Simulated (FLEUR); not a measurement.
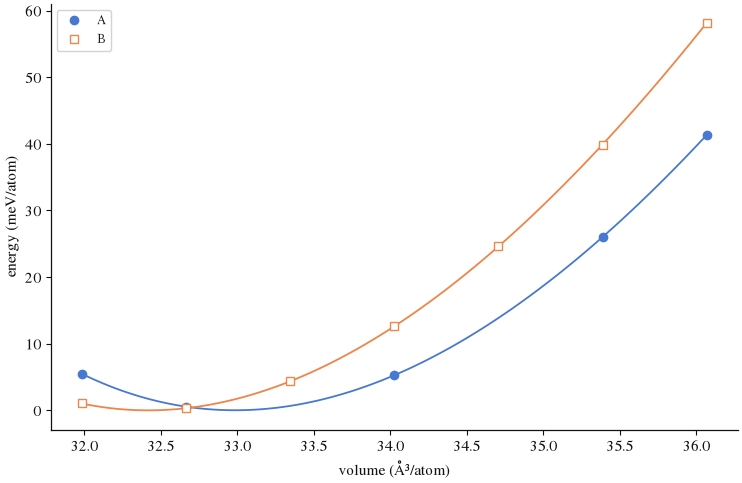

The figure compares two calculations of the energy against volume, each curve from its own zero. The first is for Bi, space group C2/m (No. 12).

The cell holds 2 atoms.

Calculation (FLEUR MaX-R8.1 (later development tree)): all-electron LAPW DFT, no spin polarisation; energies at scaled volumes of the given cell, shape and fractions fixed, counted from the fit's minimum, third-order Birch-Murnaghan fit. Level: PBEsol.

- k mesh: 6×6×9
- occupations: Fermi–Dirac
- smearing width: 0.05 eV
- potentials: all electron
- program settings: basis FLAPW, kmax 4.1 1/bohr

In the second, the level changes from PBEsol to SCAN.

Q: Which of A and B is the second calculation, and what did the change do?

A: A. The equilibrium volume rises from 32.42 to 32.98 Å³/atom (+1.7 %) and the bulk modulus falls from 55.5 to 54.4 GPa (−2.0 %).

For both, limits of the calculation: spin-orbit coupling left out, heavy elements; the atomic fractions, and in a volume scan the shape, are frozen while scaling, which makes layered, chain and framework solids too stiff.

V0 and the bulk modulus come from third-order Birch–Murnaghan fits.
